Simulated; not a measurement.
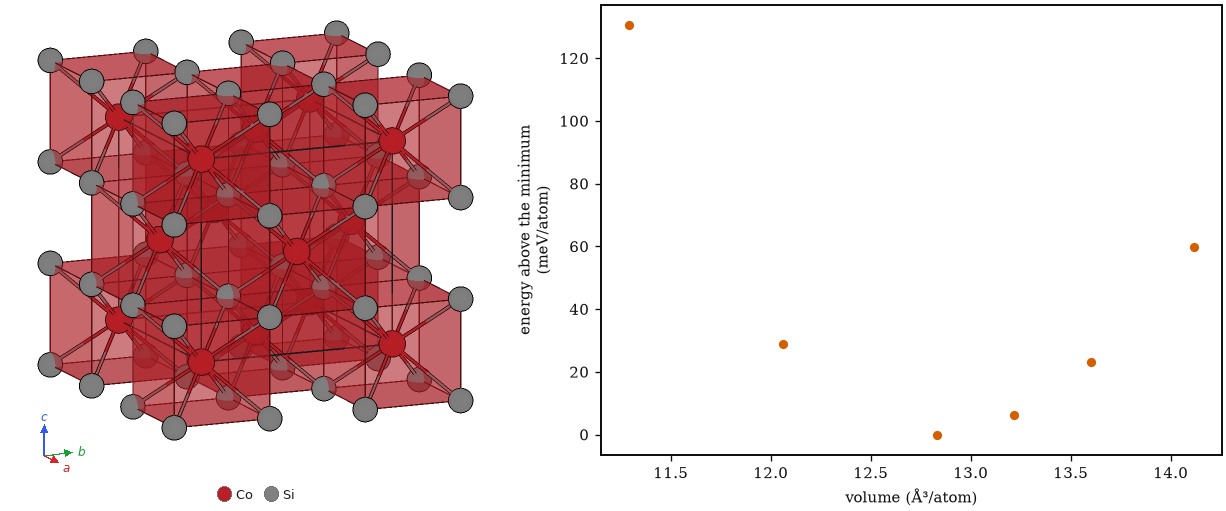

The plot gives the computed energy above the minimum against volume for CoSi₂, space group Fm-3m (No. 225). The conventional cell is drawn beside the plot.

Structure:
```xyz
3
Lattice="0.0000 2.6799 2.6799 2.6799 0.0000 2.6799 2.6799 2.6799 0.0000" Properties=species:S:1:pos:R:3 pbc="T T T"
Co    0.0000    0.0000    0.0000
Si    1.3400    1.3400    1.3400
Si    4.0199    4.0199    4.0199
```

Computed with an electronic-structure code: third-order Birch-Murnaghan fit to density functional energies at scaled volumes of the given relaxed cell, shape and atoms relaxed at each volume (as far as symmetry leaves them free); energies count from the fitted minimum; plane waves with PAW datasets, Γ-centred k mesh. Level: PBE, no spin polarisation.

wave cutoff 420 eV; k mesh 14×14×14; occupations Gaussian; smearing width 0.1 eV.

The points at volume 11.677 Å³/atom and 12.446 Å³/atom are left out of the plot. What values does the calculation give there?

```
volume (Å³/atom)  energy above the minimum (meV/atom)
          11.677                                 69.0
          12.446                                  6.8
```

Keep in mind: no spin polarisation, a magnetic state may lie lower.

Wall-clock times with 3 atoms in the input, where recorded: PBE single point (7 runs), 3 to 4.3 s each on one thread of Intel Xeon Platinum 8488C (Sapphire Rapids); PBE cell relaxation, 14 s on one thread of Arm Neoverse V2. Each time covers all that its run computed. The hosts were shared, and the program was a development build.
